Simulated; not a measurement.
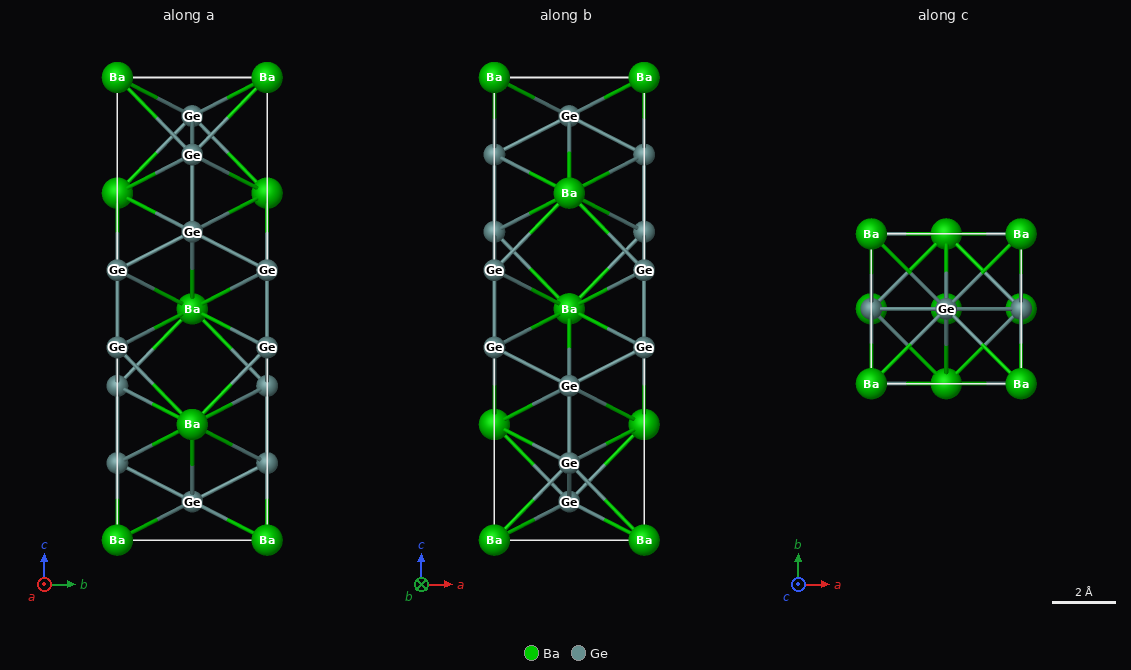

The figure gives a ball-and-stick picture of the atoms, viewed along the a axis, along the b axis and along the c axis. The parallelepiped is the conventional unit cell.

The lattice constants are a = 4.81 Å, b = 4.81 Å, c = 14.87 Å, α = 90.00°, β = 90.00°, γ = 90.00°.

The composition is BaGe2.

### Which Bravais lattice does it have?

Body-centred tetragonal.

### What lies around Ba?

Twelve Ge at about 3.5 to 3.6 Å.

### What kind of network do the bonds form?

The bonds build a three-dimensional framework.

The structure comes from a structure as deposited in the Crystallography Open Database. Earlier steps of the study may have refined or changed the cell and positions. A calculation with the program used it as input.

Timing: a run of the PBE single point behind this (6 atoms in its input) took 4.4 min of wall time on one thread of Intel Xeon Platinum 8375C (Ice Lake). The host was shared, and the program was a development build.
